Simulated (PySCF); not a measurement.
**Pb: band-structure run (part 3 of 3)**

The same run, continued: Pb (Fm-3m, 1 atom in the cell); Kohn-Sham DFT of a periodic cell in Gaussian orbitals, PBEsol, DZVP-MOLOPT-SR/GTH-PBE, no spin polarisation (PySCF 2.14.0); 7×7×7 k-mesh, fermi-dirac of 0.05 eV. The structure derives from an entry of the Crystallography Open Database. It belongs to a series of runs on one base structure; here: functional = PBEsol.

Geometry of the input (Å; fractional positions):
```
0.0000  2.4750  2.4750
2.4750  0.0000  2.4750
2.4750  2.4750  0.0000
Pb 0.0000  0.0000  0.0000
```

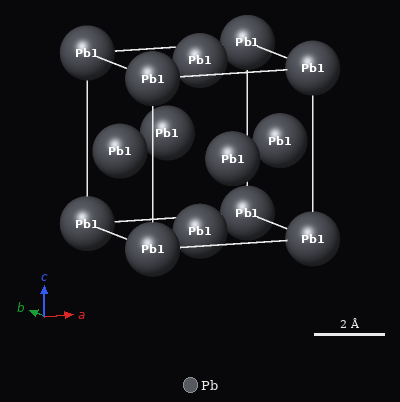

Figure 1. The structure (spheres-only view of the cell 4 times as large as that of the calculation, set on its symmetry axes, seen slightly off an axis; atoms are numbered from 1 in the order of the input). An atom can appear more than once, as a periodic image.

What the program printed, continued
```
213:  0.571429,  0.285714,  0.428571    1/343
214:  0.571429,  0.285714,  0.571429    1/343
215:  0.571429,  0.285714,  0.714286    1/343
216:  0.571429,  0.285714,  0.857143    1/343
217:  0.571429,  0.428571, -0.000000    1/343
218:  0.571429,  0.428571,  0.142857    1/343
219:  0.571429,  0.428571,  0.285714    1/343
220:  0.571429,  0.428571,  0.428571    1/343
221:  0.571429,  0.428571,  0.571429    1/343
222:  0.571429,  0.428571,  0.714286    1/343
223:  0.571429,  0.428571,  0.857143    1/343
224:  0.571429,  0.571429,  0.000000    1/343
225:  0.571429,  0.571429,  0.142857    1/343
226:  0.571429,  0.571429,  0.285714    1/343
227:  0.571429,  0.571429,  0.428571    1/343
228:  0.571429,  0.571429,  0.571429    1/343
229:  0.571429,  0.571429,  0.714286    1/343
230:  0.571429,  0.571429,  0.857143    1/343
231:  0.571429,  0.714286, -0.000000    1/343
232:  0.571429,  0.714286,  0.142857    1/343
233:  0.571429,  0.714286,  0.285714    1/343
234:  0.571429,  0.714286,  0.428571    1/343
235:  0.571429,  0.714286,  0.571429    1/343
236:  0.571429,  0.714286,  0.714286    1/343
237:  0.571429,  0.714286,  0.857143    1/343
238:  0.571429,  0.857143,  0.000000    1/343
239:  0.571429,  0.857143,  0.142857    1/343
240:  0.571429,  0.857143,  0.285714    1/343
241:  0.571429,  0.857143,  0.428571    1/343
242:  0.571429,  0.857143,  0.571429    1/343
243:  0.571429,  0.857143,  0.714286    1/343
244:  0.571429,  0.857143,  0.857143    1/343
245:  0.714286, -0.000000, -0.000000    1/343
246:  0.714286, -0.000000,  0.142857    1/343
247:  0.714286, -0.000000,  0.285714    1/343
248:  0.714286, -0.000000,  0.428571    1/343
249:  0.714286, -0.000000,  0.571429    1/343
250:  0.714286,  0.000000,  0.714286    1/343
251:  0.714286, -0.000000,  0.857143    1/343
252:  0.714286,  0.142857, -0.000000    1/343
253:  0.714286,  0.142857,  0.142857    1/343
254:  0.714286,  0.142857,  0.285714    1/343
255:  0.714286,  0.142857,  0.428571    1/343
256:  0.714286,  0.142857,  0.571429    1/343
257:  0.714286,  0.142857,  0.714286    1/343
258:  0.714286,  0.142857,  0.857143    1/343
259:  0.714286,  0.285714, -0.000000    1/343
260:  0.714286,  0.285714,  0.142857    1/343
261:  0.714286,  0.285714,  0.285714    1/343
262:  0.714286,  0.285714,  0.428571    1/343
263:  0.714286,  0.285714,  0.571429    1/343
264:  0.714286,  0.285714,  0.714286    1/343
265:  0.714286,  0.285714,  0.857143    1/343
266:  0.714286,  0.428571, -0.000000    1/343
267:  0.714286,  0.428571,  0.142857    1/343
268:  0.714286,  0.428571,  0.285714    1/343
269:  0.714286,  0.428571,  0.428571    1/343
270:  0.714286,  0.428571,  0.571429    1/343
271:  0.714286,  0.428571,  0.714286    1/343
272:  0.714286,  0.428571,  0.857143    1/343
273:  0.714286,  0.571429, -0.000000    1/343
274:  0.714286,  0.571429,  0.142857    1/343
275:  0.714286,  0.571429,  0.285714    1/343
276:  0.714286,  0.571429,  0.428571    1/343
277:  0.714286,  0.571429,  0.571429    1/343
278:  0.714286,  0.571429,  0.714286    1/343
279:  0.714286,  0.571429,  0.857143    1/343
280:  0.714286,  0.714286,  0.000000    1/343
281:  0.714286,  0.714286,  0.142857    1/343
282:  0.714286,  0.714286,  0.285714    1/343
283:  0.714286,  0.714286,  0.428571    1/343
284:  0.714286,  0.714286,  0.571429    1/343
285:  0.714286,  0.714286,  0.714286    1/343
286:  0.714286,  0.714286,  0.857143    1/343
287:  0.714286,  0.857143, -0.000000    1/343
288:  0.714286,  0.857143,  0.142857    1/343
289:  0.714286,  0.857143,  0.285714    1/343
290:  0.714286,  0.857143,  0.428571    1/343
291:  0.714286,  0.857143,  0.571429    1/343
292:  0.714286,  0.857143,  0.714286    1/343
293:  0.714286,  0.857143,  0.857143    1/343
294:  0.857143, -0.000000, -0.000000    1/343
295:  0.857143,  0.000000,  0.142857    1/343
296:  0.857143,  0.000000,  0.285714    1/343
297:  0.857143, -0.000000,  0.428571    1/343
298:  0.857143,  0.000000,  0.571429    1/343
299:  0.857143, -0.000000,  0.714286    1/343
300:  0.857143, -0.000000,  0.857143    1/343
301:  0.857143,  0.142857, -0.000000    1/343
302:  0.857143,  0.142857,  0.142857    1/343
303:  0.857143,  0.142857,  0.285714    1/343
304:  0.857143,  0.142857,  0.428571    1/343
305:  0.857143,  0.142857,  0.571429    1/343
306:  0.857143,  0.142857,  0.714286    1/343
307:  0.857143,  0.142857,  0.857143    1/343
308:  0.857143,  0.285714,  0.000000    1/343
309:  0.857143,  0.285714,  0.142857    1/343
310:  0.857143,  0.285714,  0.285714    1/343
311:  0.857143,  0.285714,  0.428571    1/343
312:  0.857143,  0.285714,  0.571429    1/343
313:  0.857143,  0.285714,  0.714286    1/343
314:  0.857143,  0.285714,  0.857143    1/343
315:  0.857143,  0.428571, -0.000000    1/343
316:  0.857143,  0.428571,  0.142857    1/343
317:  0.857143,  0.428571,  0.285714    1/343
318:  0.857143,  0.428571,  0.428571    1/343
319:  0.857143,  0.428571,  0.571429    1/343
320:  0.857143,  0.428571,  0.714286    1/343
321:  0.857143,  0.428571,  0.857143    1/343
322:  0.857143,  0.571429,  0.000000    1/343
323:  0.857143,  0.571429,  0.142857    1/343
324:  0.857143,  0.571429,  0.285714    1/343
325:  0.857143,  0.571429,  0.428571    1/343
326:  0.857143,  0.571429,  0.571429    1/343
327:  0.857143,  0.571429,  0.714286    1/343
328:  0.857143,  0.571429,  0.857143    1/343
329:  0.857143,  0.714286, -0.000000    1/343
330:  0.857143,  0.714286,  0.142857    1/343
331:  0.857143,  0.714286,  0.285714    1/343
332:  0.857143,  0.714286,  0.428571    1/343
333:  0.857143,  0.714286,  0.571429    1/343
334:  0.857143,  0.714286,  0.714286    1/343
335:  0.857143,  0.714286,  0.857143    1/343
336:  0.857143,  0.857143, -0.000000    1/343
337:  0.857143,  0.857143,  0.142857    1/343
338:  0.857143,  0.857143,  0.285714    1/343
339:  0.857143,  0.857143,  0.428571    1/343
340:  0.857143,  0.857143,  0.571429    1/343
341:  0.857143,  0.857143,  0.714286    1/343
342:  0.857143,  0.857143,  0.857143    1/343

******** <class 'pyscf.scf.hf.SmearingKsymAdaptedKRKS_Scanner'> ********
method = SmearingKsymAdaptedKRKS_Scanner
initial guess = minao
damping factor = 0
level_shift factor = 0
DIIS = <class 'pyscf.scf.diis.CDIIS'>
diis_start_cycle = 1
diis_space = 8
diis_damp = 0
SCF conv_tol = 1e-07
SCF conv_tol_grad = None
SCF max_cycles = 60
direct_scf = True
direct_scf_tol = 1e-13

******** PBC SCF flags ********
N kpts (BZ) = 343
N kpts (IBZ) = 343
Exchange divergence treatment (exxdiv) = ewald
    madelung (= occupied orbital energy shift) = 0.07001976679070102
    Total energy shift due to Ewald probe charge = -1/2 * Nelec*madelung = -0.140039533581
DF object = <pyscf.pbc.df.fft.FFTDF object>
XC functionals = pbesol
small_rho_cutoff = 0
Uniform grid, mesh = [25 25 25]
Set gradient conv threshold to 0.000316228
nelec by numeric integration = 3.9999999999999982
init E= -3.50625286197958
    sigma = 0.00183747  Optimized mu = 0.216346955352  entropy = 0.0602809694289
nelec by numeric integration = 4.000000000000001
    Total E(T) = -3.56907452972485  Free energy = -3.56918529419775  E0 = -3.5691299119613
cycle= 1 E= -3.56907452972485  delta_E= -0.0628  |g|= 0.137  |ddm|= 29.6
    sigma = 0.00183747  Optimized mu = 0.210265094754  entropy = 0.0606279854325
nelec by numeric integration = 4.000000000000002
    Total E(T) = -3.56912756778549  Free energy = -3.56923896988989  E0 = -3.56918326883769
cycle= 2 E= -3.56912756778549  delta_E= -5.3e-05  |g|= 0.00778  |ddm|= 1.39
    sigma = 0.00183747  Optimized mu = 0.210460045603  entropy = 0.0605612025756
nelec by numeric integration = 4.000000000000002
    Total E(T) = -3.56912788361026  Free energy = -3.56923916300316  E0 = -3.56918352330671
cycle= 3 E= -3.56912788361026  delta_E= -3.16e-07  |g|= 0.000157  |ddm|= 0.0579
    sigma = 0.00183747  Optimized mu = 0.210455081398  entropy = 0.0605624054309
nelec by numeric integration = 4.000000000000001
    Total E(T) = -3.56912788147187  Free energy = -3.56923916307498  E0 = -3.56918352227343
cycle= 4 E= -3.56912788147187  delta_E= 2.14e-09  |g|= 3.17e-07  |ddm|= 0.00149
    sigma = 0.00183747  Optimized mu = 0.21045508094  entropy = 0.06056240771
nelec by numeric integration = 3.999999999999999
    Total E(T) = -3.56912788146769  Free energy = -3.56923916307498  E0 = -3.56918352227134
Extra cycle  E= -3.56912788146769  delta_E= 4.19e-12  |g|= 1.57e-08  |ddm|= 1.56e-06
converged SCF energy = -3.56912788146769
ASE energy = -97.12091654 eV
levels (eV)
k  0.0000  0.0000  0.0000   -5.863 13.612 13.612 13.612 18.506 18.506 18.506
k  0.0000  0.0000  0.1429   -5.505 9.953 13.041 13.041 17.793 19.496 19.496
k  0.0000  0.0000  0.2857   -4.370 5.498 12.212 12.212 16.322 18.711 18.711
k  0.0000  0.0000  0.4286   -2.746 2.142 11.743 11.743 15.796 17.429 17.429
k  0.0000  0.0000  0.5714   -2.746 2.142 11.743 11.743 15.796 17.429 17.429
k  0.0000  0.0000  0.7143   -4.370 5.498 12.212 12.212 16.322 18.711 18.711
k  0.0000  0.0000  0.8571   -5.505 9.953 13.041 13.041 17.793 19.496 19.496
k -0.0000  0.1429  0.0000   -5.505 9.953 13.041 13.041 17.793 19.496 19.496
k -0.0000  0.1429  0.1429   -5.384 10.949 11.664 11.664 15.995 18.893 21.562
k  0.0000  0.1429  0.2857   -4.492 7.057 10.657 10.874 15.566 17.734 21.658
k -0.0000  0.1429  0.4286   -2.959 3.390 9.586 10.388 14.768 19.486 20.228
k -0.0000  0.1429  0.5714   -2.084 1.973 8.697 10.923 15.161 18.947 19.403
k  0.0000  0.1429  0.7143   -3.517 4.510 8.540 12.133 16.746 18.818 19.491
k -0.0000  0.1429  0.8571   -4.871 8.084 9.639 13.368 19.217 19.409 19.712
k -0.0000  0.2857  0.0000   -4.370 5.498 12.212 12.212 16.322 18.711 18.711
k -0.0000  0.2857  0.1429   -4.492 7.057 10.657 10.874 15.566 17.734 21.658
k -0.0000  0.2857  0.2857   -3.853 7.122 9.388 9.388 13.459 13.522 26.603
k  0.0000  0.2857  0.4286   -2.541 4.686 7.359 8.903 12.671 15.437 25.401
k  0.0000  0.2857  0.5714   -1.299 3.009 5.492 9.310 12.937 20.224 23.432
k  0.0000  0.2857  0.7143   -2.108 4.071 5.216 10.538 14.236 21.820 23.494
k -0.0000  0.2857  0.8571   -3.517 4.510 8.540 12.133 16.746 18.818 19.491
k -0.0000  0.4286  0.0000   -2.746 2.142 11.743 11.743 15.796 17.429 17.429
k  0.0000  0.4286  0.1429   -2.959 3.390 9.586 10.388 14.768 19.486 20.228
k  0.0000  0.4286  0.2857   -2.541 4.686 7.359 8.903 12.671 15.437 25.401
k -0.0000  0.4286  0.4286   -1.548 3.372 8.142 8.142 11.374 12.481 31.398
k  0.0000  0.4286  0.5714   -0.806 2.787 6.035 8.286 11.889 14.787 28.522
k  0.0000  0.4286  0.7143   -1.299 3.009 5.492 9.310 12.937 20.224 23.432
k  0.0000  0.4286  0.8571   -2.084 1.973 8.697 10.923 15.161 18.947 19.403
k -0.0000  0.5714  0.0000   -2.746 2.142 11.743 11.743 15.796 17.429 17.429
k  0.0000  0.5714  0.1429   -2.084 1.973 8.697 10.923 15.161 18.947 19.403
k -0.0000  0.5714  0.2857   -1.299 3.009 5.492 9.310 12.937 20.224 23.432
k -0.0000  0.5714  0.4286   -0.806 2.787 6.035 8.286 11.889 14.787 28.522
k -0.0000  0.5714  0.5714   -1.548 3.372 8.142 8.142 11.374 12.481 31.398
k -0.0000  0.5714  0.7143   -2.541 4.686 7.359 8.903 12.671 15.437 25.401
k  0.0000  0.5714  0.8571   -2.959 3.390 9.586 10.388 14.768 19.486 20.228
k -0.0000  0.7143  0.0000   -4.370 5.498 12.212 12.212 16.322 18.711 18.711
k  0.0000  0.7143  0.1429   -3.517 4.510 8.540 12.133 16.746 18.818 19.491
k  0.0000  0.7143  0.2857   -2.108 4.071 5.216 10.538 14.236 21.820 23.494
k -0.0000  0.7143  0.4286   -1.299 3.009 5.492 9.310 12.937 20.224 23.432
k -0.0000  0.7143  0.5714   -2.541 4.686 7.359 8.903 12.671 15.437 25.401
Mulliken charges [-0.]
nelec by numeric integration = 3.999999999999999
k  0.0000  0.0000  0.0000     -5.863   13.612   13.612   13.612   18.506   18.506   18.506   25.130
k  0.1000  0.0000  0.1000     -5.639   12.036   12.446   12.446   17.009   20.235   20.235   21.028
k  0.2000  0.0000  0.2000     -4.894    9.457   10.659   10.659   14.802   16.292   23.511   23.511
k  0.3000  0.0000  0.3000     -3.647    6.723    9.211    9.211   13.121   13.363   27.134   27.134
k  0.4000  0.0000  0.4000     -2.020    4.033    8.295    8.295   11.595   12.599   30.880   31.029
k  0.5000  0.0000  0.5000     -0.849    2.472    7.982    7.982   11.152   12.360   32.001   34.507
k  0.5000  0.1250  0.6250     -0.763    2.953    6.409    6.709   13.837   14.833   26.825   28.050
k  0.5000  0.2500  0.7500     -0.663    4.339    4.339    5.934   17.795   20.292   20.292   21.909
k  0.3750  0.3750  0.7500     -0.884    3.429    4.443    8.898   12.477   18.701   25.538   27.756
k  0.3125  0.3125  0.6250     -1.589    3.851    4.591    9.978   13.581   22.764   23.179   24.629
k  0.2500  0.2500  0.5000     -2.875    4.695    6.159   11.341   15.304   20.813   22.164   22.679
k  0.1875  0.1875  0.3750     -4.143    6.444    8.083   12.705   17.639   19.943   20.331   20.677
k  0.1250  0.1250  0.2500     -5.109    8.816   10.291   13.515   19.133   19.416   19.571   20.735
k  0.0625  0.0625  0.1250     -5.689   11.627   12.509   13.647   18.581   18.726   19.398   23.185
k  0.0000  0.0000  0.0000     -5.863   13.612   13.612   13.612   18.506   18.506   18.506   25.130
k  0.1000  0.1000  0.1000     -5.695   11.383   13.296   13.296   18.317   19.097   19.097   23.927
k  0.2000  0.2000  0.2000     -5.140    8.086   12.684   12.684   17.074   19.594   19.594   23.250
k  0.3000  0.3000  0.3000     -4.219    5.099   12.146   12.146   16.235   18.540   18.540   25.528
k  0.4000  0.4000  0.4000     -3.060    2.666   11.801   11.801   15.850   17.592   17.592   29.028
k  0.5000  0.5000  0.5000     -2.323    1.499   11.683   11.683   15.744   17.259   17.259   31.027
k  0.5312  0.4375  0.5312     -2.196    1.671   10.095   11.233   15.883   17.893   18.103   28.506
k  0.5625  0.3750  0.5625     -1.830    2.175    7.620   10.340   14.268   20.206   20.784   25.776
k  0.5938  0.3125  0.5938     -1.300    2.971    5.384    9.498   13.117   21.156   23.027   25.591
k  0.6250  0.2500  0.6250     -0.884    3.429    4.443    8.898   12.477   18.701   25.538   27.756
k  0.5625  0.2500  0.6875     -0.793    3.660    4.567    7.231   14.925   18.851   23.825   24.106
k  0.5000  0.2500  0.7500     -0.663    4.339    4.339    5.934   17.795   20.292   20.292   21.909
k  0.5000  0.3000  0.7000     -0.912    3.675    4.890    6.810   17.200   19.222   21.300   23.260
k  0.5000  0.3500  0.6500     -1.422    2.776    6.289    8.329   16.427   18.066   23.354   24.012
k  0.5000  0.4000  0.6000     -1.899    2.078    8.188    9.948   16.138   17.267   21.613   25.921
k  0.5000  0.4500  0.5500     -2.214    1.646   10.310   11.230   16.646   16.646   18.410   28.696
k  0.5000  0.5000  0.5000     -2.323    1.499   11.683   11.683   15.744   17.259   17.259   31.027
k  0.4750  0.4750  0.5500     -2.241    1.609   10.561   11.381   16.141   17.412   17.812   29.069
k  0.4500  0.4500  0.6000     -2.002    1.935    8.609   10.710   14.887   19.252   19.653   26.804
k  0.4250  0.4250  0.6500     -1.629    2.464    6.670    9.982   13.738   21.277   21.554   25.105
k  0.4000  0.4000  0.7000     -1.192    3.149    5.015    9.355   12.952   20.721   23.617   26.027
k  0.3750  0.3750  0.7500     -0.884    3.429    4.443    8.898   12.477   18.701   25.538   27.756
k  0.6250  0.2500  0.6250     -0.884    3.429    4.443    8.898   12.477   18.701   25.538   27.756
k  0.5833  0.1667  0.5833     -0.802    2.900    5.628    8.395   12.001   15.561   27.815   30.211
k  0.5417  0.0833  0.5417     -0.829    2.579    7.083    8.086   11.601   13.205   30.334   32.831
k  0.5000  0.0000  0.5000     -0.849    2.472    7.982    7.982   11.152   12.360   32.001   34.507
```

Summary

```tsv
quantity	value
outcome	converged
space group (tolerance 0.01 Å)	Fm-3m (225)
electrons treated	4
free energy	−97.1239 eV
total energy	−97.1209 eV
Fermi energy	5.727 eV
gap on the k-point mesh	none (metallic)
```

Notes

Spin–orbit coupling is left out, which matters for Pb.
